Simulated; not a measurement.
Input

```
crystal:
  lattice:
    - [-4.3797259396, -4.3797259396, 4.3797259396]
    - [4.3797259396, -4.3797259396, -4.3797259396]
    - [4.3797259396, 4.3797259396, 4.3797259396]
  atoms:
    - { symbol: Si, position: [0.25, 0.75, 0.25], spin: 0.2 }
    - { symbol: Si, position: [0.0, 0.75, 0.5] }
    - { symbol: Si, position: [0.5, 0.5, 0.25], spin: 0.2 }
    - { symbol: Si, position: [0.25, 0.5, 0.5], spin: 0.2 }
    - { symbol: Si, position: [0.0, 0.5, 0.75] }
    - { symbol: Si, position: [0.75, 0.75, 0.75] }
    - { symbol: Si, position: [0.5, 0.75, 0.0] }
    - { symbol: Si, position: [0.0, 0.0, 0.25] }
    - { symbol: Si, position: [0.75, 0.25, 0.25] }
    - { symbol: Si, position: [0.5, 0.25, 0.5] }
    - { symbol: Si, position: [0.25, 0.25, 0.75] }
    - { symbol: Si, position: [0.0, 0.25, 0.0], spin: 0.2 }
    - { symbol: Si, position: [0.75, 0.5, 0.0] }
    - { symbol: Si, position: [0.75, 0.0, 0.5] }
    - { symbol: Si, position: [0.5, 0.0, 0.75] }
    - { symbol: Si, position: [0.25, 0.0, 0.0] }
    - { symbol: As, position: [0.25, 0.5, 0.25], spin: 0.2 }
    - { symbol: C, position: [0.0, 0.5, 0.5] }
    - { symbol: C, position: [0.5, 0.25, 0.25] }
    - { symbol: C, position: [0.25, 0.25, 0.5] }
    - { symbol: C, position: [0.0, 0.25, 0.75] }
    - { symbol: C, position: [0.75, 0.5, 0.75] }
    - { symbol: C, position: [0.5, 0.5, 0.0] }
    - { symbol: C, position: [1.0, 0.75, 0.25] }
    - { symbol: C, position: [0.75, 0.0, 0.25] }
    - { symbol: C, position: [0.5, 0.0, 0.5] }
    - { symbol: C, position: [0.25, 0.0, 0.75] }
    - { symbol: C, position: [0.0, 0.0, 0.0] }
    - { symbol: C, position: [0.75, 0.25, 0.0] }
    - { symbol: C, position: [0.75, 0.75, 0.5] }
    - { symbol: C, position: [0.5, 0.75, 0.75] }
    - { symbol: C, position: [0.25, 0.75, 0.0] }
  host:
    lattice:
      - [0.0, 2.1898629698, 2.1898629698]
      - [2.1898629698, 0.0, 2.1898629698]
      - [2.1898629698, 2.1898629698, 0.0]
    atoms:
      - { symbol: Si, position: [0.25, 0.25, 0.25] }
      - { symbol: C, position: [0.0, 0.0, 0.0] }
basis:
  ecutwfc: 420
  xc_grid: 2
kpoints:
  mp_grid: { grid: [2, 2, 2], shift: [0.5, 0.5, 0.5] }
hamiltonian:
  xc: pbe
scf:
  occupations: { method: gaussian, width: 0.02 }
  lower_state_search: "off"
output:
  forces: true
  stress: false
  eigenvalues: true
  populations: true
  charged_corrections:
    defect_position: [0.25, 0.5, 0.25]
    epsilon: [[10.3875, 0.0, 0.0], [0.0, 10.3875, 0.0], [0.0, 0.0, 10.3875]]
  write_density: true
  write_potential: true
  elf: true
  volumetric_format: npy
magnetization:
  spin_polarized: true
relax:
  adjacent_minimum: "off"
  f_tol: 0.03
  max_steps: 40
```

Command:

```sh
dft run input.yaml --threads 8 --pin off --max-ram 16384MiB --backend cpu --events-out ev --progress --plain --runs-dir out
```

The fields are those of the relaxed geometry.

Spin-polarised.

These are results of DFT PBE, scalar-relativistic, plane waves, PAW, not measurements.

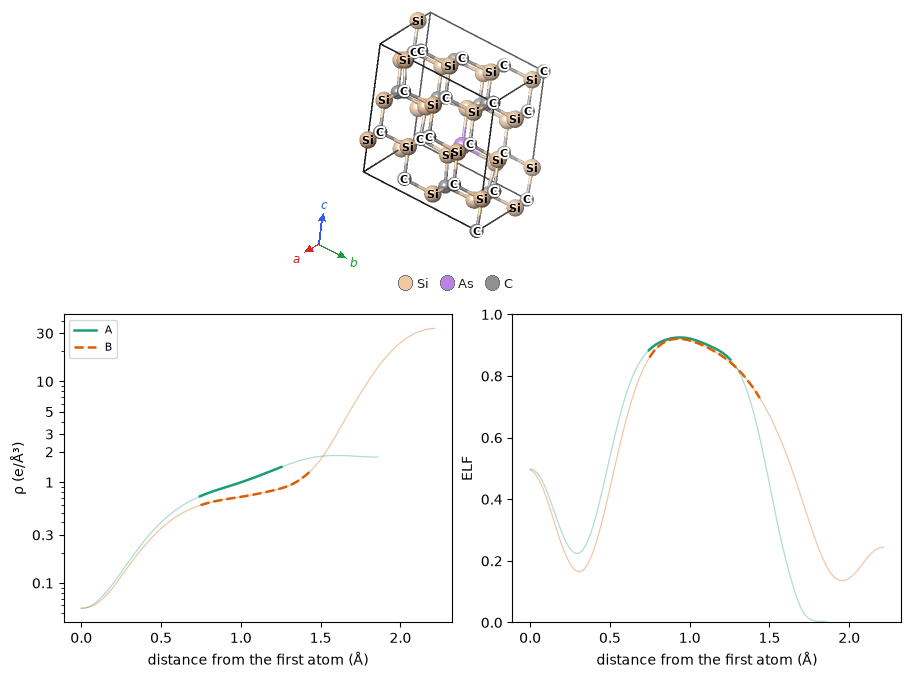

Si$_{16}$AsC$_{15}$ (cell with a defect). Valence pseudo-density and electron localisation function along straight lines between neighbouring atoms. Thin, pale parts lie inside the atomic spheres. The structure is drawn too.

The density is the valence pseudo-density of a PAW calculation; it isn't the true density close to the nuclei.

Question: Which curve belongs to which contact (Si–As and Si–C)? The first atom named is at distance zero.

Answer: Curve A: Si–C (1.86 Å): the density is about 0.92 e/Å³ at the midpoint; the ELF peaks at about 0.95 between the atoms. Curve B: Si–As (2.21 Å): ρ is about 0.77 e/Å³ halfway; the ELF peaks at about 0.90 between the atoms.

The PBE relaxation behind this (32 atoms in its input) took 21 s (wall time) on 8 threads of Arm Neoverse V1, with a peak memory of 1 GiB. The machine was shared, so the time is rough. The program was a development build.
